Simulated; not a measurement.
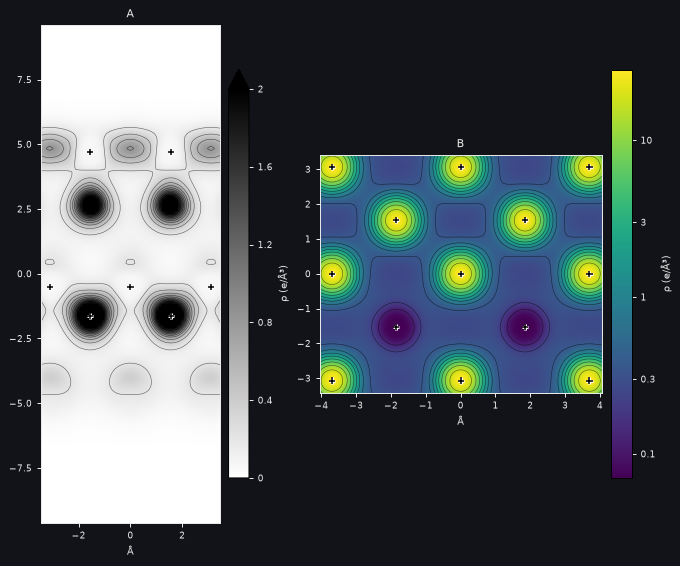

The valence charge density (pseudo) of 2 systems, each on a plane through atoms (crosses mark nuclei in the plane).

These are results of DFT PBEsol, scalar-relativistic, plane waves, PAW, not measurements.

System 1: Mn$_{3}$Al, the (100) plane of the conventional cell. Space group I4/mmm; a structure from a database of computed crystals, not necessarily the ambient phase; changed on purpose from its base cell (strain -0.080 along x and y, +0.080 along z, atoms carried along); computed pressure about 22 GPa in this cell; spin-polarised.

System 2: AlN (slab), the (010) plane of the calculation cell, a cut from vacuum to vacuum. 

```xyz
20
Lattice="3.1137 0.0000 0.0000 -1.5568 5.6662 0.0000 0.0000 0.0000 25.7876" Properties=species:S:1:pos:R:3 pbc="T T T"
Al    1.5568    4.3967    7.3636
Al    0.0000    1.8024    8.1868
N     1.5569    2.7152    8.4073
N     0.0000    0.0710    8.7784
Al    0.0000    5.6092    9.8857
Al    1.5569    3.0257   10.3529
N     0.0000    3.9611   10.7689
N     1.5569    1.3305   11.1469
Al    0.0000    1.2213   12.2767
Al    0.0000    4.2788   12.6999
N     1.5569    5.2232   13.1251
N     0.0000    2.5988   13.5222
Al    1.5569    2.4832   14.6507
Al    1.5569    5.5474   15.0594
N     1.5569    0.8128   15.4762
N     1.5568    3.8764   15.8715
Al    0.0000    3.7163   16.9814
Al    1.5568    1.1054   17.4881
N    -0.0001    2.0194   17.6343
N    -0.0003    5.0780   18.2001
```

Match each panel to its system.

Panel A is system 2, AlN: the plane holds N and Al. Al–N (1.93 Å): ρ is about 0.63 e/Å³ halfway. Panel B is system 1, Mn$_{3}$Al: the plane holds Mn and Al. Mn–Mn (2.40 Å): ρ at the midpoint is about 0.44 e/Å³.

Wall-clock times: PBEsol single point (4 atoms), 42 s on 2 threads of Arm Neoverse V1; PBEsol relaxation (20 atoms), 7.2 min on 2 threads of Arm Neoverse V2. Launch command: `dft run input.yaml --threads 2 --pin off --max-ram 5120MiB --backend cpu --events-out ev --progress --plain --runs-dir out`. The times give a sense of scale, and aren't a controlled comparison. The hosts were shared, and the program was a development build.
